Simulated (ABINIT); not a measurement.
## Phonon calculation, with input and output: LaBi (part 1 of 2)

The run: phonon calculation of LaBi (Fm-3m, 2 atoms in the cell). Method and program: Kohn-Sham DFT of a periodic cell, PBEsol, JTH PAW PBE v2.0, no spin polarisation (ABINIT 10.8.3).

The structure derives from an entry of the Crystallography Open Database.

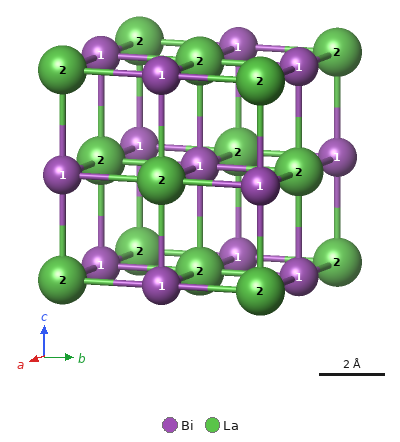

*The structure as given in the input (ball-and-stick view of the cell 4 times as large as that of the calculation, set on its symmetry axes, seen slightly off an axis; atoms are numbered from 1 in the order of the input). An atom can appear more than once, as a periodic image.*

Near neighbours in the periodic cell (some may lie outside the picture): Bi has 6 La at 3.28 Å; La has 6 Bi at 3.28 Å.

The input
```
ndtset 2

pp_dirpath "./"
pseudos "Bi.GGA_PBE-JTH.xml, La.GGA_PBE-JTH.xml"

acell 8.7724035027 8.7724035027 8.7724035027
rprim
     0.0000000000     0.7071067812     0.7071067812
     0.7071067812     0.0000000000     0.7071067812
     0.7071067812     0.7071067812     0.0000000000
ntypat 2
znucl 83 57
natom 2
typat 1 2
xred
            1/2            1/2            1/2
            0.0            0.0            0.0

ecut 19.0
pawecutdg 38.0
pawxcdev 0

ngkpt 8 8 8
nshiftk 1
shiftk 0.0 0.0 0.0

ixc -116133

nband 24
occopt 3
tsmear 0.1 eV

nstep 80

prteig 0
prtebands 0
prtwf 0
prtden 0
prtpot 0

kptopt1 1
tolvrs1 1.0e-11
prtwf1 1
tolwfr1 1.0e-14
nbdbuf1 4
nline1 6

rfphon2 1
rfatpol2 1 2
rfdir2 1 1 1
getwfk2 1
kptopt2 2
nqpt2 1
qpt2 0.0 0.0 0.0
tolvrs2 1.0e-8
```

File mrgddb.in
```
merged_DDB
LaBi
2
runo_DS1_DDB
runo_DS2_DDB
```

File anaddb.abi
```
ddb_filepath "merged_DDB"
output_file "anaddb.abo"
outdata_prefix "ana"
asr 1
chneut 0
dipdip 0
dieflag 0
enunit 0
eivec 1
nph1l 1
qph1l 0.0 0.0 0.0 1.0
```

Command:
```bash
abinit run.abi > log 2>&1
mrgddb < mrgddb.in > mrgddb.log 2>&1
anaddb anaddb.abi > anaddb.log 2>&1
```

Log
```
.Version 10.8.3 of ABINIT
 DATASET    1 : space group Fm -3 m (#225); Bravais cF (face-center cubic)
================================================================================
 Values of the parameters that define the memory need for DATASET  1.
     intxc =       0    ionmov =       0      iscf =      17    lmnmax =      32
     lnmax =       8     mgfft =      36  mpssoang =       4    mqgrid =    3001
     natom =       2  nloc_mem =       2    nspden =       1   nspinor =       1
    nsppol =       1      nsym =      48    n1xccc =       1    ntypat =       2
    occopt =       3   xclevel =       2
       mpw =        1907          nfft =       46656          nkpt =          29
 PAW method is used; the additional fine FFT grid is defined by:
   mgfftf=        50    nfftf =    125000
================================================================================
================================================================================

 DATASET    2 : space group Fm -3 m (#225); Bravais cF (face-center cubic)
================================================================================
 Values of the parameters that define the memory need for DATASET  2 (RF).
     intxc =       0      iscf =       7    lmnmax =      32     lnmax =       8
     mgfft =      36  mpssoang =       4    mqgrid =    3001     natom =       2
  nloc_mem =       2    nspden =       1   nspinor =       1    nsppol =       1
      nsym =      48    n1xccc =       1    ntypat =       2    occopt =       3
   xclevel =       2
      nfft =       46656          nkpt =         260
================================================================================
================================================================================

--------------------------------------------------------------------------------
------------- Echo of variables that govern the present computation ------------
--------------------------------------------------------------------------------
 -outvars: echo values of preprocessed input variables --------
            acell      8.7724035027E+00  8.7724035027E+00  8.7724035027E+00 Bohr
              amu      2.08980370E+02  1.38905500E+02
             ecut      1.90000000E+01 Hartree
           getwfk1          0
           getwfk2          1
             iscf1         17
             iscf2          7
                       outvar_i_n : Printing only first  50 k-points.
              ixc     -116133
           jdtset        1    2
                       outvar_i_n : Printing only first  50 k-points.
           kptopt1          1
           kptopt2          2
         kptrlatt        8    0    0      0    8    0      0    0    8
          kptrlen      7.01792280E+01
            natom           2
            nband1         24
            nband2         24
           nbdbuf1          4
           nbdbuf2          2
           ndtset           2
            ngfft          36      36      36
          ngfftdg          50      50      50
             nkpt1         29
             nkpt2        260
            nline1          6
            nline2          4
             nqpt1          0
             nqpt2          1
            nstep          80
             nsym          48
           ntypat           2
                       prtocc : prtvol=0, do not print more k-points.
           occopt           3
        optdriver1          0
        optdriver2          1
        pawecutdg      3.80000000E+01 Hartree
         pawxcdev           0
           prtden           0
        prtebands           0
           prteig           0
            prtwf1          1
            prtwf2          0
           rfphon1          0
           rfphon2          1
            rprim      0.0000000000E+00  7.0710678120E-01  7.0710678120E-01
                       7.0710678120E-01  0.0000000000E+00  7.0710678120E-01
                       7.0710678120E-01  7.0710678120E-01  0.0000000000E+00
          spgroup         225
           tolvrs1     1.00000000E-11
           tolvrs2     1.00000000E-08
           tolwfr1     1.00000000E-14
           tolwfr2     0.00000000E+00
           tsmear      3.67493222E-03 Hartree
            typat      1  2
           useylm           1
                       outvars : Printing only first  50 k-points.
           xangst      3.2824999978E+00  3.2824999978E+00  3.2824999978E+00
                       0.0000000000E+00  0.0000000000E+00  0.0000000000E+00
            xcart      6.2030260042E+00  6.2030260042E+00  6.2030260042E+00
                       0.0000000000E+00  0.0000000000E+00  0.0000000000E+00
             xred      5.0000000000E-01  5.0000000000E-01  5.0000000000E-01
                       0.0000000000E+00  0.0000000000E+00  0.0000000000E+00
            znucl       83.00000   57.00000

================================================================================

 chkinp: Checking input parameters for consistency, jdtset=   1.

 chkinp: Checking input parameters for consistency, jdtset=   2.

================================================================================
== DATASET  1 ==================================================================

--- !DatasetInfo
iteration_state: {dtset: 1, }
dimensions: {natom: 2, nkpt: 29, mband: 24, nsppol: 1, nspinor: 1, nspden: 1, mpw: 1907, }
cutoff_energies: {ecut:  19.0, pawecutdg:  38.0, }
electrons: {nelect:   2.60000000E+01, charge:   0.00000000E+00, occopt:   3.00000000E+00, tsmear:   3.67493222E-03, }
meta: {optdriver: 0, ionmov: 0, optcell: 0, iscf: 17, paral_kgb: 0, }
...

 Real(R)+Recip(G) space primitive vectors, cartesian coordinates (Bohr,Bohr^-1):
 R(1)=  0.0000000  6.2030260  6.2030260  G(1)= -0.0806058  0.0806058  0.0806058
 R(2)=  6.2030260  0.0000000  6.2030260  G(2)=  0.0806058 -0.0806058  0.0806058
 R(3)=  6.2030260  6.2030260  0.0000000  G(3)=  0.0806058  0.0806058 -0.0806058
 Unit cell volume ucvol=  4.7735426E+02 bohr^3
 Angles (23,13,12)=  6.00000000E+01  6.00000000E+01  6.00000000E+01 degrees

 Coarse grid specifications (used for wave-functions):

 getcut: wavevector=  0.0000  0.0000  0.0000  ngfft=  36  36  36
         ecut(hartree)=     19.000   => boxcut(ratio)=   2.09142

 Fine grid specifications (used for densities):

 getcut: wavevector=  0.0000  0.0000  0.0000  ngfft=  50  50  50
         ecut(hartree)=     38.000   => boxcut(ratio)=   2.05479

--- Pseudopotential description ------------------------------------------------
- pspini: atom type   1  psp file is ./Bi.GGA_PBE-JTH.xml
 Pseudopotential format is: paw10
 basis_size (lnmax)=  6 (lmn_size= 18), orbitals=   0   0   1   1   2   2
 Spheres core radius: rc_sph= 2.41230754
 Shapefunction is BESSEL type: shapef(r,l)=aa(1,l)*jl(q(1,l)*r)+aa(2,l)*jl(q(2,l)*r)
 Radius for shape functions =  2.20555141
 Compensation charge density is not taken into account in XC energy/potential

- pspini: atom type   2  psp file is ./La.GGA_PBE-JTH.xml
 Pseudopotential format is: paw10
 basis_size (lnmax)=  8 (lmn_size= 32), orbitals=   0   0   1   1   2   2   3   3
 Spheres core radius: rc_sph= 2.51647158
 Shapefunction is SIN type: shapef(r)=[sin(pi*r/rshp)/(pi*r/rshp)]**2
 Radius for shape functions =  1.95079210
 Compensation charge density is not taken into account in XC energy/potential

   2.37936808E+03                                ecore*ucvol(ha*bohr**3)
--------------------------------------------------------------------------------

================================================================================

--- !BeginCycle
iteration_state: {dtset: 1, }
solver: {iscf: 17, nstep: 80, nline: 6, wfoptalg: 10, }
tolerances: {tolwfr: 1.00E-14, tolvrs: 1.00E-11, }
...

     iter   Etot(hartree)      deltaE(h)  residm     nres2
 ETOT  1  -102.67095109245    -1.027E+02 1.105E+00 1.433E+00
 ETOT  2  -104.30485433311    -1.634E+00 1.382E-02 2.065E+00
 ETOT  3  -104.29861503454     6.239E-03 2.066E-03 7.714E-01
 ETOT  4  -104.29517240722     3.443E-03 2.616E-03 4.014E-02
 ETOT  5  -104.29519405755    -2.165E-05 2.276E-04 1.764E-03
 ETOT  6  -104.29520823375    -1.418E-05 1.685E-05 3.461E-04
 ETOT  7  -104.29521016049    -1.927E-06 1.624E-06 3.282E-05
 ETOT  8  -104.29521023201    -7.152E-08 2.514E-08 3.395E-06
 ETOT  9  -104.29521025374    -2.173E-08 3.604E-09 2.130E-06
 ETOT 10  -104.29521024650     7.240E-09 2.514E-08 1.420E-07
 ETOT 11  -104.29521024702    -5.216E-10 1.313E-09 1.610E-09
 ETOT 12  -104.29521024708    -5.758E-11 2.319E-11 1.252E-10
 ETOT 13  -104.29521024708    -1.819E-12 1.502E-12 1.062E-11
 ETOT 14  -104.29521024708     1.990E-12 5.701E-14 1.317E-12
 ETOT 15  -104.29521024708    -6.537E-13 9.992E-15 8.366E-14

 At SCF step   15  max residual=  9.99E-15 < tolwfr=  1.00E-14 AND nres2   =  8.37E-14 < tolvrs=  1.00E-11 =>converged.

 Cartesian components of stress tensor (hartree/bohr^3)
  sigma(1 1)=  2.04570083E-05  sigma(3 2)=  0.00000000E+00
  sigma(2 2)=  2.04570083E-05  sigma(3 1)=  0.00000000E+00
  sigma(3 3)=  2.04570083E-05  sigma(2 1)=  0.00000000E+00

--- !ResultsGS
iteration_state: {dtset: 1, }
comment   : Summary of ground state results
lattice_vectors:
- [  0.0000000,   6.2030260,   6.2030260, ]
- [  6.2030260,   0.0000000,   6.2030260, ]
- [  6.2030260,   6.2030260,   0.0000000, ]
lattice_lengths: [   8.77240,    8.77240,    8.77240, ]
lattice_angles: [ 60.000,  60.000,  60.000, ] # degrees, (23, 13, 12)
lattice_volume:   4.7735426E+02
convergence: {deltae: -6.537E-13, res2:  8.366E-14, residm:  9.992E-15, diffor: null, }
etotal    :  -1.04295210E+02
entropy   :   0.00000000E+00
fermie    :   1.80797970E-01
cartesian_stress_tensor: # hartree/bohr^3
- [  2.04570083E-05,   0.00000000E+00,   0.00000000E+00, ]
- [  0.00000000E+00,   2.04570083E-05,   0.00000000E+00, ]
- [  0.00000000E+00,   0.00000000E+00,   2.04570083E-05, ]
pressure_GPa:  -6.0187E-01
xred      :
- [  5.0000E-01,   5.0000E-01,   5.0000E-01, Bi]
- [  0.0000E+00,   0.0000E+00,   0.0000E+00, La]
cartesian_forces: # hartree/bohr
- [ -0.00000000E+00,  -0.00000000E+00,  -0.00000000E+00, ]
- [ -0.00000000E+00,  -0.00000000E+00,  -0.00000000E+00, ]
force_length_stats: {min:   0.00000000E+00, max:   0.00000000E+00, mean:   0.00000000E+00, }
...

 Integrated electronic density in atomic spheres:
 ------------------------------------------------
 Atom  Sphere_radius  Integrated_density
    1        2.41231         12.37143306
    2        2.51647          7.88957901

================================================================================

 ----iterations are completed or convergence reached----

 Mean square residual over all n,k,spin=   50.926E-16; max=  99.920E-16
 reduced coordinates (array xred) for    2 atoms
       0.500000000000      0.500000000000      0.500000000000
       0.000000000000      0.000000000000      0.000000000000
 rms dE/dt=  0.0000E+00; max dE/dt=  0.0000E+00; dE/dt below (all hartree)
    1       0.000000000000      0.000000000000      0.000000000000
    2       0.000000000000      0.000000000000      0.000000000000

 cartesian coordinates (angstrom) at end:
    1      3.28249999782482     3.28249999782482     3.28249999782482
    2      0.00000000000000     0.00000000000000     0.00000000000000

 cartesian forces (hartree/bohr) at end:
    1     -0.00000000000000    -0.00000000000000    -0.00000000000000
    2     -0.00000000000000    -0.00000000000000    -0.00000000000000
 frms,max,avg= 0.0000000E+00 0.0000000E+00   0.000E+00  0.000E+00  0.000E+00 h/b

 cartesian forces (eV/Angstrom) at end:
    1     -0.00000000000000    -0.00000000000000    -0.00000000000000
    2     -0.00000000000000    -0.00000000000000    -0.00000000000000
 frms,max,avg= 0.0000000E+00 0.0000000E+00   0.000E+00  0.000E+00  0.000E+00 e/A
 length scales=  8.772403502700  8.772403502700  8.772403502700 bohr
              =  4.642156015325  4.642156015325  4.642156015325 angstroms
 Fermi (or HOMO) energy (hartree) =   0.18080   Average Vxc (hartree)=  -0.35176
 Eigenvalues (hartree) for nkpt=  29  k points:
 kpt#   1, nband= 24, wtk=  0.00195, kpt=  0.0000  0.0000  0.0000 (reduced coord)
  -1.02159   -0.61494   -0.61494   -0.61306   -0.61306   -0.61306   -0.41946   -0.41946
  -0.41946   -0.20615    0.18997    0.18997    0.18997    0.22450    0.22450    0.22450
   0.24736    0.25433    0.25433    0.26157    0.26157    0.26157    0.27764    0.29313
      occupation numbers for kpt#   1
   2.00000    2.00000    2.00000    2.00000    2.00000    2.00000    2.00000    2.00000
   2.00000    2.00000    0.15231    0.15231    0.15231    0.00001    0.00001    0.00001
   0.00000    0.00000    0.00000    0.00000    0.00000    0.00000    0.00000    0.00000
 prteigrs : prtvol=0 or 1, do not print more k-points.

--- !EnergyTerms
iteration_state     : {dtset: 1, }
comment             : Components of total free energy in Hartree
kinetic             :  1.45614731520071E+01
hartree             :  2.47508600882080E+01
xc                  : -1.29835996058164E+01
Ewald energy        : -7.84284205938820E+01
psp_core            :  4.98449115654204E+00
local_psp           : -7.82011132063157E+01
PAW spherical_terms :  2.10215217285140E+01
internal            : -1.04294787280743E+02
'-kT*entropy'       : -4.22953752987472E-04
total_energy        : -1.04295210234496E+02
total_energy_eV     : -2.83801724929666E+03
...
```

Run time: the PBEsol phonon run behind this needed 4.8 min of wall time on one thread of AMD EPYC 9R45 (Zen 5). The host was shared, so the time is rough.
